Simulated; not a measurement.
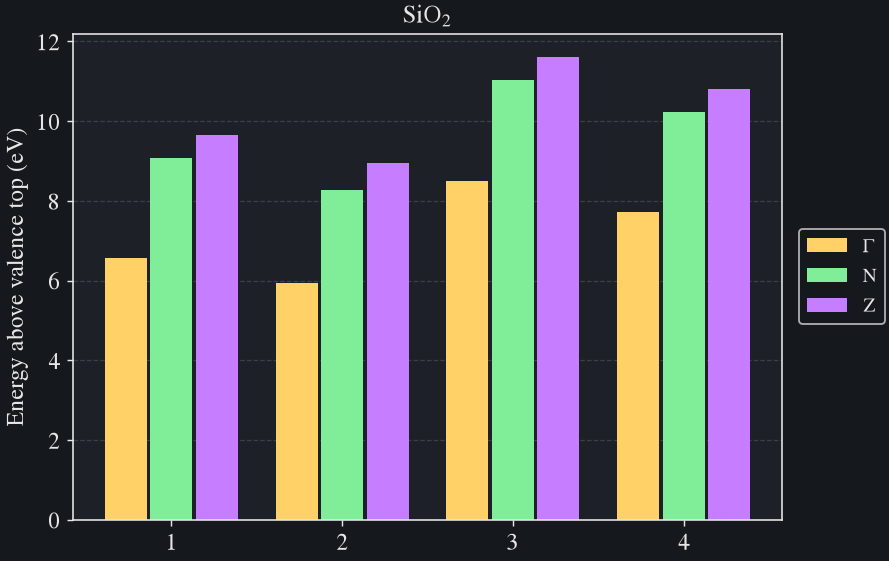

Lowest conduction level at each named k point, counted from the valence-band top at Γ, by several methods on one cell of SiO2, space group I-42d, 6 atoms in the primitive cell, relaxed with r2SCAN; a = 4.944 Å, c = 7.316 Å (tetragonal axes). All runs are without spin-orbit coupling and carry no moments. In reduced coordinates of the cell that was run, N is (0.5, 0, 0) and Z is (0.5, 0.5, −0.5). The cell is at 4 GPa in PBE.

Which column is which method? They are HSE06, PBE0, r2SCAN and PBE.

1 is r2SCAN; 2 is PBE; 3 is PBE0; 4 is HSE06.

```csv
method,program,Γ (eV),N (eV),Z (eV)
PBE,unnamed code,5.94,8.26,8.94
r2SCAN,unnamed code,6.56,9.07,9.64
HSE06,unnamed code,7.72,10.24,10.81
PBE0,unnamed code,8.49,11.02,11.60
```

Does HSE06 shift these levels rigidly from PBE?

The shifts are +1.78 eV at Γ, +1.98 eV at N and +1.87 eV at Z, and at points that aren't plotted +1.87 eV (X), +1.91 eV (P), +1.98 eV (Σ) and +1.86 eV (Y): over the named points that both runs hold, a spread of 0.20 eV on a mean of 1.89 eV, so one shift describes them only roughly.

Settings. PBE: built-in PAW set, 8×8×8 k mesh, 420 eV cutoff, Fermi-Dirac smearing of 0.02 eV. r2SCAN: built-in PAW set, 8×8×8 k mesh, 500 eV cutoff, fixed occupations. HSE06: built-in PAW set, 4×4×4 k mesh, 420 eV cutoff, fixed occupations. PBE0: built-in PAW set, 4×4×4 k mesh, 420 eV cutoff, fixed occupations.

These are four of the 6 methods that were run on this cell. The usual form of SiO2 is α-quartz. r2SCAN, HSE06 and PBE0: the PAW data sets were made with another functional. LDA, GGA and most meta-GGA functionals understate gaps. HSE06 and PBE0: the k mesh is coarse, so the values aren't converged, least of all with exact exchange. In reduced coordinates of the cell that was run, X is (0.5, −0.5, 0), P is (0.75, −0.25, −0.25), Σ is (0.364, −0.364, 0.364) and Y is (0.5, −0.5, 0.228).

Wall time of the runs with 6 atoms in the input: PBE band structure, 8.5 s on 2 threads; r2SCAN single point, 14 s on 2 threads; PBE0 single point, 16 s on one NVIDIA H100 GPU, with 2 threads; HSE06 single point, 24 s on one NVIDIA H100 GPU, with 2 threads. They ran on 2 threads of AMD EPYC 7R13 (Zen 3), plus one NVIDIA H100 GPU for 2 of the runs. The times give a sense of scale, and aren't a controlled comparison. The hosts were shared, and the program was a development build.
